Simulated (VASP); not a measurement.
```
Zn Se
1.0
     3.94339    0.00000    0.00000
     0.00000    4.27201    0.00000
     0.00000    0.00000    6.07035
Zn Se
2 2
Direct
  0.00000 0.00000 0.00000
  0.50000 0.50000 0.00000
  0.00000 0.50000 0.24628
  0.50000 0.00000 0.75372
```

Space group Pmmn; a structure from a database of computed crystals, not necessarily the ambient phase; changed on purpose from its base cell (strain -0.0400 x Voigt [1, -1, 0, 0, 0, 0], atoms carried along); not relaxed (largest force 0.3 eV/Å); computed pressure about −2 GPa in this cell.

Theory: VASP 6.6.1, Kohn-Sham DFT of a periodic cell, PBEsol, VASP PAW PBE potentials, recommended.

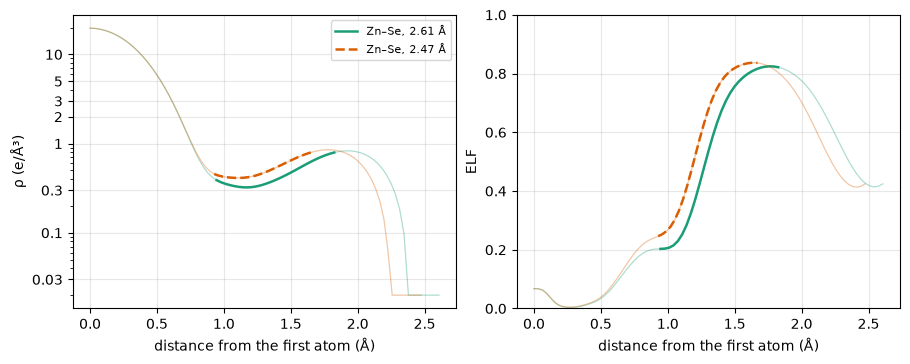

ZnSe. Valence pseudo-density and ELF along straight lines between neighbouring atoms. Thin, pale parts lie inside the atomic spheres.

In a PAW calculation such maps are meaningful between the atoms, not at the nuclei.

> Compare the contacts.

Zn–Se (2.61 Å): the density is about 0.35 e/Å³ at the midpoint; the ELF is about 0.55 at the midpoint.
Zn–Se (2.47 Å): the density is about 0.44 e/Å³ at the midpoint; the ELF is about 0.60 at the midpoint.

The PBEsol single point behind this (4 atoms in its input) took 2.2 min of wall time on one MPI rank of AMD EPYC 9R45 (Zen 5). Launch command: `mpirun -np 1 vasp_std > vasp.out`. The host was shared with other jobs.
